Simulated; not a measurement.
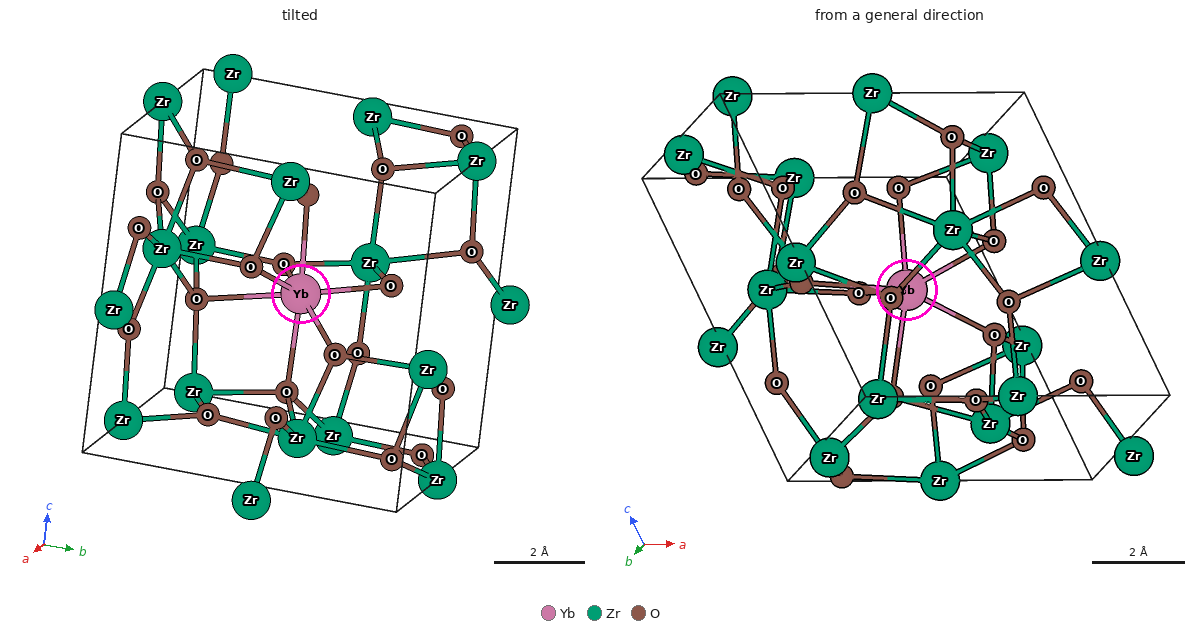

Ball-and-stick representation of a periodic structure, projected slightly off an axis and from a general direction. The wireframe shows the supercell. The host is ZrO2, in a cell of 24 sites, and the cell carries a charge of -2. A ring marks the defect's site.

Which defect is modelled here, and what are its neighbours?

Ytterbium on a zirconium site (a substitutional impurity). It is bonded to seven O at about 2.2 to 2.4 Å. Not all metal-metal contacts are counted.

The atoms were relaxed in the host's cell with DFT PBE+U, scalar-relativistic, plane waves, PAW.

Run time: the PBE+U relaxation behind this (24 atoms in its input) took 63 s on 8 threads of Arm Neoverse V1, with a peak memory of 1.7 GiB. The machine was shared, so the time is rough. The program was a development build.
